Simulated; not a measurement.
**Single-point calculation of Al₁₂SiP₁₂H₄ (part 1 of 2)**

Al₁₂SiP₁₂H₄ (slab, 29 atoms in the cell), computed with DFT PBE+D3(BJ), scalar-relativistic, plane waves, PAW, no spin polarisation.

The structure derives from an entry of the Crystallography Open Database. It belongs to a series of runs on one base structure; here: the whole at its places in the relaxed adsorbed structure. Figures and captions count atoms from 1; the log counts them from 0 in places.

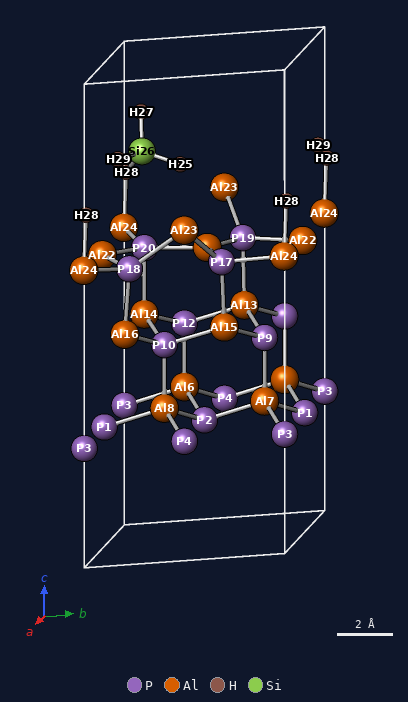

*The structure as given in the input (ball-and-stick view of the cell of the calculation, with the vacuum cut short, seen slightly off an axis; atoms are numbered from 1 in the order of the input).*

Input
```yaml
crystal:
  lattice:
    - [7.7102570176, 0.0, 0.0]
    - [-3.8551285088, 6.6772784469, 0.0]
    - [0.0, 0.0, 27.4911233045]
  atoms:
    - { symbol: P, position: [0.5, 0.0, 0.2910030234] }
    - { symbol: P, position: [0.5, 0.5, 0.2910030234] }
    - { symbol: P, position: [0.0, 0.0, 0.2910030234] }
    - { symbol: P, position: [0.0, 0.5, 0.2910030234] }
    - { symbol: Al, position: [0.1666666667, 0.8333333333, 0.3196277109] }
    - { symbol: Al, position: [0.1666666667, 0.3333333333, 0.3196277109] }
    - { symbol: Al, position: [0.6666666667, 0.8333333333, 0.3196277109] }
    - { symbol: Al, position: [0.6666666667, 0.3333333333, 0.3196277109] }
    - { symbol: P, position: [0.6666666667, 0.8333333333, 0.4055017732] }
    - { symbol: P, position: [0.6666666667, 0.3333333333, 0.4055017732] }
    - { symbol: P, position: [0.1666666667, 0.8333333333, 0.4055017732] }
    - { symbol: P, position: [0.1666666667, 0.3333333333, 0.4055017732] }
    - { symbol: Al, position: [0.3309952545, 0.6654393759, 0.4331643878] }
    - { symbol: Al, position: [0.3330850069, 0.1664253435, 0.4307545429] }
    - { symbol: Al, position: [0.8347826828, 0.6660057213, 0.4328362209] }
    - { symbol: Al, position: [0.8345979149, 0.1688111384, 0.4325699063] }
    - { symbol: P, position: [0.8491690189, 0.655634185, 0.5219648539] }
    - { symbol: P, position: [0.848619455, 0.1953826223, 0.5213427141] }
    - { symbol: P, position: [0.3063110034, 0.6523830205, 0.5231060741] }
    - { symbol: P, position: [0.3355718853, 0.1669121321, 0.5206489156] }
    - { symbol: Al, position: [0.509449682, 0.515846838, 0.5243792453] }
    - { symbol: Al, position: [0.5094522492, -0.0078105561, 0.5245520146] }
    - { symbol: Al, position: [-0.0039077163, 0.4983883515, 0.5762674983] }
    - { symbol: Al, position: [-0.0127358837, -0.0049928573, 0.5312174289] }
    - { symbol: H, position: [0.2739255074, 0.3339304745, 0.6266126129] }
    - { symbol: Si, position: [0.1617282791, 0.119986039, 0.6417697172] }
    - { symbol: H, position: [0.0671950061, 0.0966137859, 0.6904538232] }
    - { symbol: H, position: [-0.0099731218, 0.0068850421, 0.6061266259] }
    - { symbol: H, position: [0.2881927169, 0.0244536331, 0.6403074993] }
basis:
  ecutwfc: 420
kpoints:
  mp_grid: { grid: [3, 3, 1] }
hamiltonian:
  xc: pbe
  dispersion: d3bj
scf:
  occupations: { method: gaussian, width: 0.05 }
output:
  forces: true
  eigenvalues: true
  write_density: true
  volumetric_format: npy
efield:
  axis: 3
  dipole_correction: true
  ramp_width: 0.04
```

Machine: 2 threads of Arm Neoverse V1, 24 GiB of memory available, shared host.

Launched with:
```bash
dft run input.yaml --threads 2 --pin off --max-ram 6144MiB --backend cpu --events-out ev --progress --plain --runs-dir out
```

The program's output
```
Engine: dft, aarch64-unknown-linux-gnu
Pseudopotentials: kind: paw
Pseudopotential: P, paw, valence charge 5, recommended cutoff 420 eV (normal), P.paw
Pseudopotential: Al, paw, valence charge 3, recommended cutoff 420 eV (normal), Al.paw
Pseudopotential: H, paw, valence charge 1, recommended cutoff 420 eV (normal), H.paw
Pseudopotential: Si, paw, valence charge 4, recommended cutoff 420 eV (normal), Si.paw
Functional definition: PBE
  parameter kappa = 0.804
  parameter beta = 0.06672455060314922
  exchange = pbe_x(kappa = kappa, mu = beta*pi^2/3)
  correlation = pbe_c(beta = beta)
Crystal: 29 atoms, lattice volume = 1415.340 Å³
Basis set: ecut = 420 eV, 27637 PW (Γ), exchange–correlation on 108×108×384 points (8 copies of the dense FFT grid, shifted against one another)
Bands: 81, of which v1, the nominal top of the filled ones, is band 52 counted from 1 (51 counted from 0)
Symmetry: 1 space group operations
Space group: P1 (ITA 1), of the structure as read, at distance tolerance 1.1e-4 Å
k-points: 5 of 9 (time reversal used)
Non-local potential: P, projectors of the file, l = 0: 2, l = 1: 2, l = 2: 2
Non-local potential: Al, projectors of the file, l = 0: 2, l = 1: 2, l = 2: 1
Non-local potential: H, projectors of the file, l = 0: 2, l = 1: 1
Non-local potential: Si, projectors of the file, l = 0: 2, l = 1: 2, l = 2: 2
PAW form: soft (Blöchl's): semilocal exchange-correlation on the pseudo side does not see the compensation charge
PAW one-centre angular grid: P, 110 points (default); XC on 64 Gauss nodes
PAW one-centre angular grid: Al, 110 points (default); XC on 64 Gauss nodes
PAW one-centre angular grid: H, 110 points (default); XC on 64 Gauss nodes
PAW one-centre angular grid: Si, 110 points (default); XC on 64 Gauss nodes
Initial density: superposition of atomic densities (neutral atoms: chi_scale 0, normalization atom), corrected by the library's trained network
Initial wavefunctions: pseudopotential atomic-orbital guess
Functional: x = pbe(κ = 0.804, μ = 0.2195149727645171), c = pbe(β = 0.06672455060314922)
SCF iter   1: F=—  HF=-16228.901658 eV  |F-HF|=—  |Δ(HF+E_count)|=         —  Δρ=2.76e-3  dr2=4.74e-1  ethr=1.77e-3  p=0.655 e·Å  D=8.38e-2 V/Å  ΔV_dip=-2.30 eV  dr2_dipole=1.18e-2  V_vac-E_F(+/−)=4.07/6.37 eV  ⟨swp⟩=8.8  Hψ=2501  notcnv=0  defer=77
efield: sawtooth ramp at fractional position 0.9707 (placed from the atoms, in the widest stretch of the axis that holds none; the zero of the levels goes with the place), width 0.0400; the density the first Hamiltonian is built on has a dipole p = 0.655 e·Å; the dipole correction subtracts the counter field D = 8.38e-2 V/Å, which shifts the + side's vacuum level by -2.30 eV against the − side's; the planar-averaged density in the ramp window peaks in size at 1.4e-5 e/Å³
preconditioner: auto → LDOS  [metal: Δε(μ)=0.012 eV  Ē_g=8.070 eV  σ=0.050 eV  W_gap=0.14  n_scr=122 (ndim 8)  ℏωp=10.1 eV  f_vac=0.550  D(μ)=32.05/eV (n_scr^D=214)  β→1.0]
SCF iter   2: F=—  HF=-16228.822146 eV  |F-HF|=—  |Δ(HF+E_count)|=   7.95e-2  Δρ=1.67e-3  dr2=1.12e-1  ethr=4.55e-4  p=0.852 e·Å  D=1.09e-1 V/Å  ΔV_dip=-2.99 eV  dr2_dipole=1.85e-2  V_vac-E_F(+/−)=3.40/6.39 eV  ⟨swp⟩=3.8  Hψ=785  notcnv=0  defer=109
SCF iter   3: F=—  HF=-16228.809263 eV  |F-HF|=—  |Δ(HF+E_count)|=   1.29e-2  Δρ=1.05e-3  dr2=7.01e-2  ethr=1.08e-4  p=0.827 e·Å  D=1.06e-1 V/Å  ΔV_dip=-2.91 eV  dr2_dipole=9.88e-3  V_vac-E_F(+/−)=3.48/6.39 eV  ⟨swp⟩=3.0  Hψ=655  notcnv=0  defer=109
SCF iter   4: F=—  HF=-16228.803903 eV  |F-HF|=—  |Δ(HF+E_count)|=   5.36e-3  Δρ=6.09e-4  dr2=2.51e-2  ethr=6.74e-5  p=0.828 e·Å  D=1.06e-1 V/Å  ΔV_dip=-2.91 eV  dr2_dipole=7.08e-3  V_vac-E_F(+/−)=3.46/6.37 eV  ⟨swp⟩=1.6  Hψ=468  notcnv=0  defer=109
SCF iter   5: F=—  HF=-16228.803237 eV  |F-HF|=—  |Δ(HF+E_count)|=   6.65e-4  Δρ=4.79e-4  dr2=1.79e-2  ethr=2.42e-5  p=0.825 e·Å  D=1.06e-1 V/Å  ΔV_dip=-2.90 eV  dr2_dipole=4.77e-3  V_vac-E_F(+/−)=3.46/6.36 eV  ⟨swp⟩=2.0  Hψ=511  notcnv=0  defer=109
SCF iter   6: F=—  HF=-16228.801397 eV  |F-HF|=—  |Δ(HF+E_count)|=   1.84e-3  Δρ=1.78e-4  dr2=2.84e-3  ethr=1.72e-5  p=0.818 e·Å  D=1.05e-1 V/Å  ΔV_dip=-2.88 eV  dr2_dipole=1.14e-3  V_vac-E_F(+/−)=3.47/6.34 eV  ⟨swp⟩=2.0  Hψ=429  notcnv=0  defer=109
SCF iter   7: F=—  HF=-16228.801363 eV  |F-HF|=—  |Δ(HF+E_count)|=   3.34e-5  Δρ=1.03e-4  dr2=9.36e-4  ethr=2.73e-6  p=0.814 e·Å  D=1.04e-1 V/Å  ΔV_dip=-2.86 eV  dr2_dipole=1.60e-4  V_vac-E_F(+/−)=3.47/6.34 eV  ⟨swp⟩=2.0  Hψ=320  notcnv=0  defer=109
SCF iter   8: F=—  HF=-16228.801338 eV  |F-HF|=—  |Δ(HF+E_count)|=   2.50e-5  Δρ=6.25e-5  dr2=3.82e-4  ethr=9.00e-7  p=0.815 e·Å  D=1.04e-1 V/Å  ΔV_dip=-2.86 eV  dr2_dipole=8.51e-5  V_vac-E_F(+/−)=3.47/6.34 eV  ⟨swp⟩=1.8  Hψ=364  notcnv=0  defer=109
SCF iter   9: F=—  HF=-16228.801320 eV  |F-HF|=—  |Δ(HF+E_count)|=   1.85e-5  Δρ=3.41e-5  dr2=9.95e-5  ethr=3.67e-7  p=0.814 e·Å  D=1.04e-1 V/Å  ΔV_dip=-2.86 eV  dr2_dipole=2.34e-6  V_vac-E_F(+/−)=3.48/6.34 eV  ⟨swp⟩=1.8  Hψ=386  notcnv=0  defer=109
SCF iter  10: F=—  HF=-16228.801310 eV  |F-HF|=—  |Δ(HF+E_count)|=   9.73e-6  Δρ=2.15e-5  dr2=3.67e-5  ethr=9.57e-8  p=0.814 e·Å  D=1.04e-1 V/Å  ΔV_dip=-2.86 eV  dr2_dipole=5.21e-7  V_vac-E_F(+/−)=3.48/6.34 eV  ⟨swp⟩=2.4  Hψ=509  notcnv=0  defer=109
SCF iter  11: F=—  HF=-16228.801308 eV  |F-HF|=—  |Δ(HF+E_count)|=   2.51e-6  Δρ=1.49e-5  dr2=1.55e-5  ethr=3.53e-8  p=0.814 e·Å  D=1.04e-1 V/Å  ΔV_dip=-2.86 eV  dr2_dipole=3.96e-8  V_vac-E_F(+/−)=3.48/6.34 eV  ⟨swp⟩=2.2  Hψ=518  notcnv=0  defer=109
SCF iter  12: F=—  HF=-16228.801306 eV  |F-HF|=—  |Δ(HF+E_count)|=   1.37e-6  Δρ=8.34e-6  dr2=4.39e-6  ethr=1.49e-8  p=0.814 e·Å  D=1.04e-1 V/Å  ΔV_dip=-2.86 eV  dr2_dipole=6.01e-8  V_vac-E_F(+/−)=3.48/6.34 eV  ⟨swp⟩=2.0  Hψ=466  notcnv=0  defer=109
SCF iter  13: F=—  HF=-16228.801306 eV  |F-HF|=—  |Δ(HF+E_count)|=   1.44e-7  Δρ=4.74e-6  dr2=1.22e-6  ethr=4.22e-9  p=0.814 e·Å  D=1.04e-1 V/Å  ΔV_dip=-2.86 eV  dr2_dipole=6.13e-8  V_vac-E_F(+/−)=3.48/6.34 eV  ⟨swp⟩=2.0  Hψ=503  notcnv=0  defer=109
SCF iter  14: F=—  HF=-16228.801306 eV  |F-HF|=—  |Δ(HF+E_count)|=   9.03e-8  Δρ=3.00e-6  dr2=4.34e-7  ethr=1.17e-9  p=0.814 e·Å  D=1.04e-1 V/Å  ΔV_dip=-2.86 eV  dr2_dipole=1.26e-8  V_vac-E_F(+/−)=3.48/6.34 eV  ⟨swp⟩=2.6  Hψ=529  notcnv=0  defer=109
SCF iter  15: F=—  HF=-16228.801306 eV  |F-HF|=—  |Δ(HF+E_count)|=   7.17e-8  Δρ=1.90e-6  dr2=1.84e-7  ethr=4.17e-10  p=0.814 e·Å  D=1.04e-1 V/Å  ΔV_dip=-2.86 eV  dr2_dipole=3.75e-9  V_vac-E_F(+/−)=3.48/6.34 eV  ⟨swp⟩=2.4  Hψ=500  notcnv=0  defer=109
SCF iter  16: F=-16228.801306 eV  HF=-16228.801306 eV  |F-HF|=3.97e-9  |Δ(HF+E_count)|=   2.14e-8  Δρ=1.05e-6  dr2=5.18e-8  ethr=9.62e-11  p=0.814 e·Å  D=1.04e-1 V/Å  ΔV_dip=-2.86 eV  dr2_dipole=1.70e-9  V_vac-E_F(+/−)=3.48/6.34 eV  ⟨swp⟩=25.8  Hψ=3717  notcnv=0
SCF 1 converged in 16 iterations: F = -16228.801306 eV  dr2 = 5.18e-8
  greatest PAW one-centre occupation: 0.798 electrons in one spin orbital (limit 2), on the P atom at site 3 (counted from 0), in its partial waves of l = 0
```

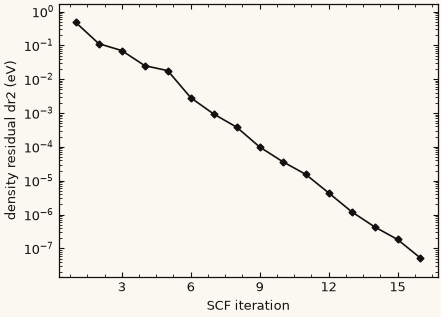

*Convergence of the self-consistent field: density residual dr2 against the SCF iteration.*

The residual falls at every step.

```
SCF converged after 16 iterations
Free energy (F): -16228.801306 eV
Harris-Foulkes:  -16228.801306 eV  (|F-HF|=3.97e-9)
Internal energy: -16228.752368 eV  (E = F + TS)
E sigma→0 (E₀):  -16228.776837 eV
Entropy (-TS):   -0.048939 eV (-1.688 meV/atom)
Fermi energy:    -0.848496 eV
Dipole field:    D = 0.103999 V/Å  (p = 0.813446 e·Å, saw-weighted, corrected)
Work function:   Φ+ = 3.4763 eV   Φ− = 6.3353 eV
Levels:          The Fermi level and band energies are counted from a zero that moves with the ramp; work functions are not
--- Per-component energies (eV) ---
  E_band       = -608.672939
  E_kinetic    = 1205.842327
  E_local      = -34935.063812  (includes V_loc(G=0)·N_el)
  E_nonlocal   = 570.168843
  E_hartree    = 16916.964879
  E_xc         = -1299.033442
  E_vxc        = -1159.377667  (∫ρ·V_xc dr)
  E_paw        = -12957.697622  (= ΣΔE_a)
  E_vpaw       = -141.543018  (= ΣTr[D̂ρ^β])
  E_aug_tail   = -0.004977  (compensation charges beyond the density's cutoff)
  E_efield     = 0.042299  (sawtooth field / dipole correction)
  E_vefield    = 17.373317  (∫n·V_field dr)
  E_ewald      = 14276.220017
  E_disp       = -6.190880  (pairwise vdW)
  E_smearing   = -0.048939  (= −TS)
  E_closure    = 0.000000  (closes the sum)
  Σ components = -16228.801306   (vs F -16228.801306, Δ=0.00e0)
```

Cost: the PBE+D3(BJ) single point behind this (29 atoms in its input) took 55 s of wall time on 2 threads of Arm Neoverse V1. The machine was shared, and the program was a development build.
